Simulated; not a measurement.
# MgO$_{2}$: a failed or faulty run and its cure

System: MgO$_{2}$ (R-3m, 3 atoms in the cell).
Method of run A: DFT, r2SCAN, plane waves, PAW.

The structure derives from a Materials Project entry. Text and figures count atoms from 1; the logs count them from 0 in places.

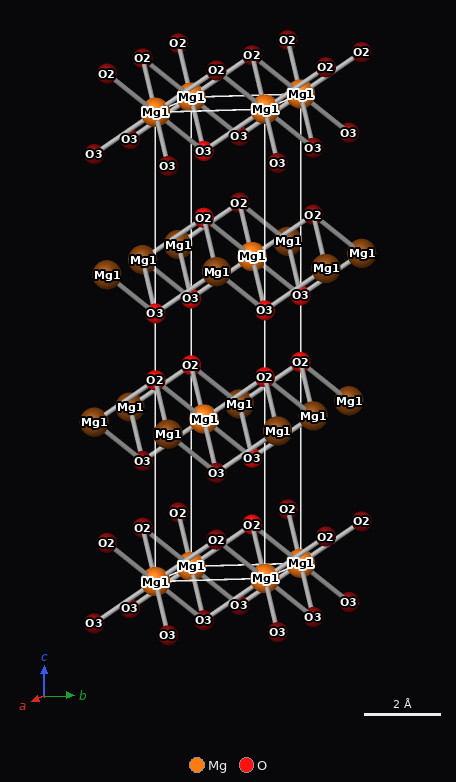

The structure as given in the input (ball-and-stick view of the cell 3 times as large as that of the calculation, set on its symmetry axes, seen slightly off an axis; neighbours outside the cell are drawn fainter; atoms are numbered from 1 in the order of the input).

### Input file, run A
```yaml
crystal:
  lattice:
    - [1.4703788534, 0.8489236268, 4.1618124947]
    - [-1.4703788534, 0.8489236268, 4.1618124947]
    - [0.0, -1.6978472537, 4.1618124947]
  atoms:
    - { symbol: Mg, position: [0.0, 0.0, 0.0] }
    - { symbol: O, position: [0.428786, 0.428786, 0.428786] }
    - { symbol: O, position: [0.571214, 0.571214, 0.571214] }
basis:
  ecutwfc: 500
kpoints:
  mp_grid: { grid: [12, 12, 12] }
hamiltonian:
  xc: r2scan
scf:
  occupations: { method: gaussian, width: 0.05 }
  convergence: { dr2_threshold: 0.0 }
  max_iter: 50
output:
  forces: true
  eigenvalues: true
  stress: true
```

Command:
```bash
dft run input.yaml --threads 1 --pin off --max-ram 2560MiB --backend cpu --events-out ev --progress --plain --runs-dir out
```

Hardware: 1 thread of Intel Xeon (Granite Rapids), 32 GiB of memory available, shared host.

### Output (run A)
```
Error: invalid value for `scf.convergence.dr2_threshold`: must be finite and > 0; got 0 eV
```

What should be changed in this input?

A setting was made wrong on purpose: a threshold that can't be met (`scf.convergence.dr2_threshold`). The program refused the input: “invalid value for `scf.convergence.dr2_threshold`: must be finite and > 0; got 0 eV”

A run of the same system that converges differs from this input as follows (lines with − go, lines with + come):
```diff
-  convergence: { dr2_threshold: 0.0 }
-  max_iter: 50
```

### Output, shortened to warnings, some set-up lines, iterations and results (run B)
```
Basis set: ecut = 500 eV, 819 PW (Γ), FFT grids on a1−a3, a2−a3, a3, exchange–correlation on 96×96×144 points (64 copies of the dense FFT grid, shifted against one another)
Symmetry: 12 space group operations
k-points: 189 of 1728
Initial density: superposition of atomic densities (neutral atoms: chi_scale 0, normalization atom), corrected by the library's trained network
[...]
SCF iter   1: F=—  HF=-3061.989768 eV  |F-HF|=—  |Δ(HF+E_count)|=         —  Δρ=1.61e-2  dr2=2.89e-2  dr2_τ=9.43e-2  ethr=1.77e-3  ⟨swp⟩=5.9  Hψ=15541  notcnv=0
SCF iter   2: F=—  HF=-3062.069943 eV  |F-HF|=—  |Δ(HF+E_count)|=   8.02e-2  Δρ=9.81e-3  dr2=1.47e-2  dr2_τ=6.13e-4  ethr=1.31e-4  ⟨swp⟩=2.0  Hψ=6875  notcnv=0
SCF iter   3: F=—  HF=-3062.069229 eV  |F-HF|=—  |Δ(HF+E_count)|=   7.14e-4  Δρ=3.89e-3  dr2=4.46e-3  dr2_τ=3.12e-4  ethr=6.70e-5  ⟨swp⟩=2.0  Hψ=4686  notcnv=0
SCF iter   4: F=—  HF=-3062.067736 eV  |F-HF|=—  |Δ(HF+E_count)|=   1.49e-3  Δρ=6.36e-4  dr2=7.18e-5  dr2_τ=2.04e-5  ethr=2.03e-5  ⟨swp⟩=2.0  Hψ=4533  notcnv=0
SCF iter   5: F=—  HF=-3062.067738 eV  |F-HF|=—  |Δ(HF+E_count)|=   1.45e-6  Δρ=2.19e-4  dr2=4.00e-6  dr2_τ=6.74e-7  ethr=3.26e-7  ⟨swp⟩=2.0  Hψ=3978  notcnv=0
SCF iter   6: F=—  HF=-3062.067742 eV  |F-HF|=—  |Δ(HF+E_count)|=   3.83e-6  Δρ=2.72e-5  dr2=2.65e-7  dr2_τ=2.88e-8  ethr=1.82e-8  ⟨swp⟩=2.6  Hψ=5106  notcnv=0
SCF iter   7: F=-3062.067742 eV  HF=-3062.067742 eV  |F-HF|=2.76e-8  |Δ(HF+E_count)|=   1.19e-9  Δρ=1.33e-5  dr2=4.73e-8  dr2_τ=1.99e-9  ethr=4.55e-10  ⟨swp⟩=5.0  Hψ=12492  …
SCF 1 converged in 7 iterations: F = -3062.067742 eV  dr2 = 4.73e-8
SCF converged after 7 iterations
Free energy (F): -3062.067742 eV
Harris-Foulkes:  -3062.067742 eV  (|F-HF|=2.76e-8)
Internal energy: -3062.067407 eV  (E = F + TS)
E sigma→0 (E₀):  -3062.067574 eV
Entropy (-TS):   -0.000334 eV (-0.111 meV/atom)
Fermi energy:    5.101889 eV
--- Per-component energies (eV) ---
  E_band       = -384.697650
  E_kinetic    = 422.310506
  E_local      = -2136.157653  (includes V_loc(G=0)·N_el)
  E_nonlocal   = 190.993741
  E_hartree    = 742.480882
  E_xc         = -172.490210
  E_vxc        = -249.355070  (∫ρ·V_xc dr)
  E_paw        = -614.153367  (= ΣΔE_a)
  E_vpaw       = -114.040224  (= ΣTr[D̂ρ^β])
  E_aug_tail   = 0.001849  (compensation charges beyond the density's cutoff)
  E_vtau       = 16.587240  (kinetic-family band-sum trace: ∫τ·v_τ [+ j·A + Jᵃ·Aᵃ] dr)
  E_ewald      = -1494.963066
  E_core_change = -0.090090  (= ΣΔE_core)
  E_smearing   = -0.000334  (= −TS)
  E_closure    = -0.000000  (closes the sum)
  Σ components = -3062.067742   (vs F -3062.067742, Δ=0.00e0)
--- Forces (eV/Å), atoms counted from 1 ---
  atom   1  Mg     0.00000000    -0.00000000    -0.00000000
  atom   2  O      0.00000000    -0.00000000     1.91686117
  atom   3  O     -0.00000000     0.00000000    -1.91686117
  max |Σ_I F_I| component: 4.63e-18 eV/Å
--- Stress (GPa, compression-positive) ---
       19.277063       0.000000      -0.000000
        0.000000      19.277063       0.000000
       -0.000000       0.000000     -67.136350
  P = ⅓ Tr σ = -9.5274 GPa (-95.274 kbar)
```

### The two runs side by side

```csv
quantity,run A,run B
outcome,refused,converged
free energy per atom (eV),–,−1020.6892
gap on the mesh (eV),–,0.00
pressure (GPa),–,−9.53
volume per atom (Å³),–,10.39
largest force (eV/Å),–,1.917
SCF iterations,–,7
irreducible k-points,–,189
plane waves at Γ,–,819
```
